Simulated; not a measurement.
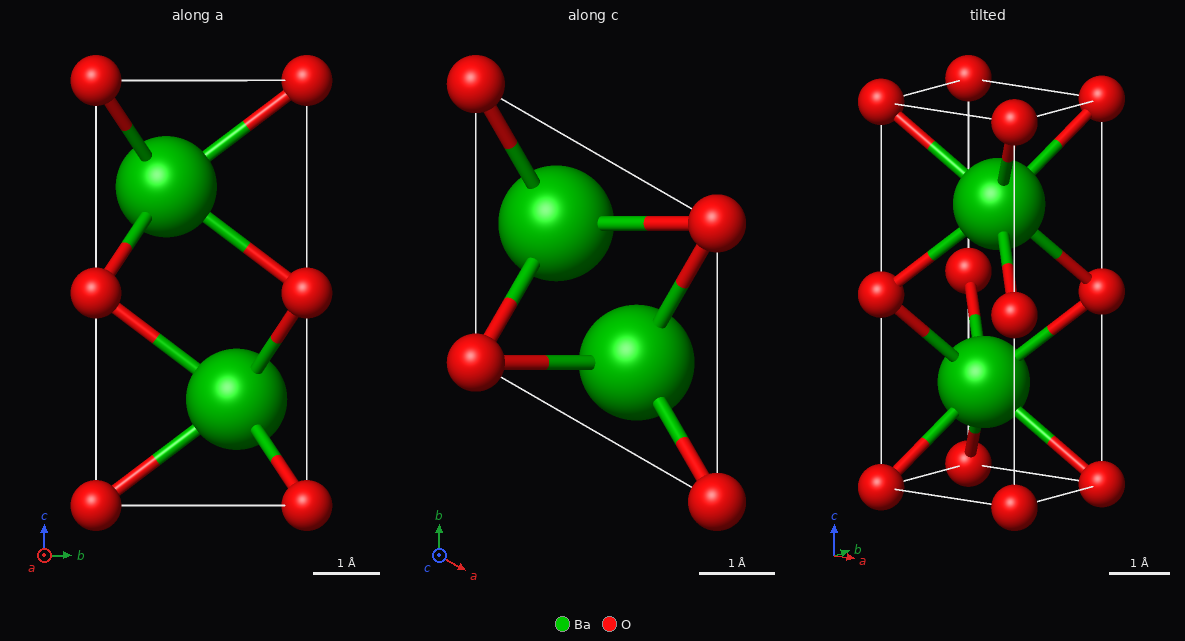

Crystal structure, ball-and-stick style, seen along the a axis, along the c axis and slightly off an axis. The conventional unit cell is drawn as a box.

The cell is given by a = 3.75 Å, b = 3.75 Å, c = 6.54 Å, α = 90.00°, β = 90.00°, γ = 120.00°.

Bonds shown: Ba–O up to 3.42 Å (cut-off distances).

Q: Determine the stoichiometry.

A: BaO. The cell holds 2 Ba, 2 O, counting shared atoms by their share.

Q: What is the Hermann-Mauguin symbol of the space group?

A: P6_3/mmc (No. 194), with Ba on 2c and O on 2a.

Q: In how many dimensions do the bonds extend?

A: The bonds build a three-dimensional framework.

Its origin is a structure listed in the Materials Project. What is shown is the relaxed result from DFT PBEsol, scalar-relativistic, plane waves, PAW.

The PBEsol cell relaxation behind this (4 atoms in its input) took 18 s on 4 threads of Arm Neoverse V1, with a peak memory of 0.44 GiB. The host was shared, and the program was a development build.
